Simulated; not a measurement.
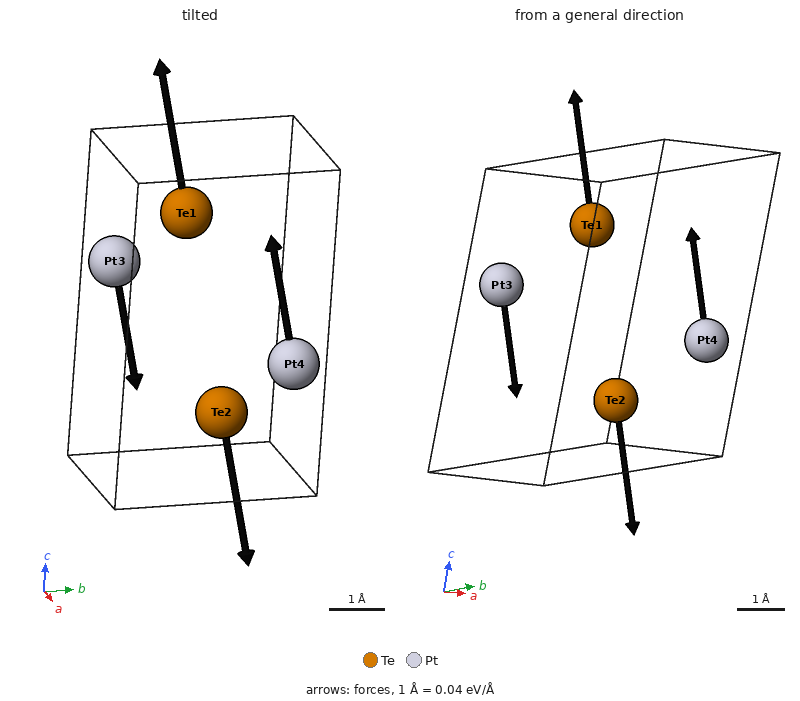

We look at a spheres-only model of the crystal slightly off an axis and from a general direction. Lines trace the edges of the cell (the run's own, in a reduced setting). The arrows are the computed forces on the atoms.

System: TePt. Run with DFT r2SCAN, scalar-relativistic, plane waves, PAW and these settings: an energy cutoff of 500 eV, k-points about 0.15 Å⁻¹ apart, Gaussian smearing of 0.15 eV, no spin polarisation.

Would an optimiser stop at this geometry?

No. The atoms still feel forces of up to about 0.1 eV/Å, above a usual threshold of 0.01 to 0.03 eV/Å.

Which atom carries the strongest force?

Te1 and Te2, about 0.1 eV/Å.

Mean force by element?

Mean magnitudes: about Te 0.1 eV/Å, Pt 0.083 eV/Å.

It goes back to a structure as deposited in the Crystallography Open Database. Earlier steps of the study, as a rule a relaxation of our own, may have changed the cell and positions, so they can lie some per cent off the listed ones. The program was used for an electronic-structure calculation on it.

A run of the r2SCAN single point behind this (4 atoms in its input) took 74 s (wall time) on one thread of Intel Xeon Platinum 8259CL (Skylake/Cascade Lake), with a peak memory of 1 GiB. The host was shared, so the time is rough. The program was a development build.
